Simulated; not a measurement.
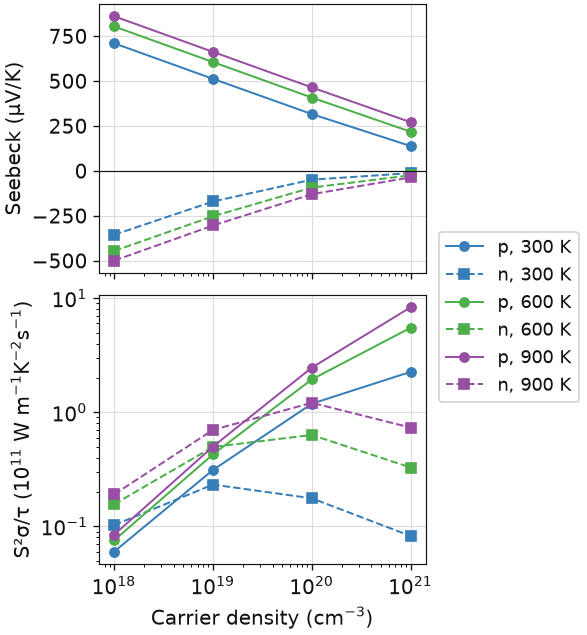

Seebeck coefficient and power factor over the relaxation time against doping (rigid bands, constant relaxation time).

System: MgO, space group Fm-3m (No. 225), 2 atoms in the cell.

```yaml
crystal:
  lattice:
    - [0.00000, 2.12692, 2.12692]
    - [2.12692, 0.00000, 2.12692]
    - [2.12692, 2.12692, 0.00000]
  atoms:
    - { symbol: Mg, position: [0.00000, 0.00000, 0.00000] }
    - { symbol: O, position: [0.50000, 0.50000, 0.50000] }
```

Method: DFT PBE, scalar-relativistic, plane waves, PAW, no spin polarisation, 10×10×10 k mesh, 420 eV cutoff, Gaussian smearing of 0.02 eV.

**What are the Seebeck coefficients at 300 K and 10¹⁹ cm⁻³, and what do they say about the bands?**

At 300 K and 10¹⁹ cm⁻³ the Seebeck coefficient is 513 μV/K for holes and −170 μV/K for electrons; the larger size for holes shows the larger density-of-states mass of the valence band.

**Which case has the largest power factor over τ?**

The largest power factor over τ is for p type at 10²¹ cm⁻³ and 900 K, about 8.3 × 10¹¹ W m⁻¹ K⁻² s⁻¹.

The bands are interpolated from a finite k mesh, so the values are approximate.

Cost: the PBE single point behind this (2 atoms in its input) needed 64 s on one thread of Intel Xeon 6975P-C (Granite Rapids), with a peak memory of 0.82 GiB. Launch command: `dft run input.yaml --threads 1 --pin off --max-ram 3072MiB --backend cpu --events-out ev --progress --plain --runs-dir out`. The host was shared, so the time is rough. The program was a development build.
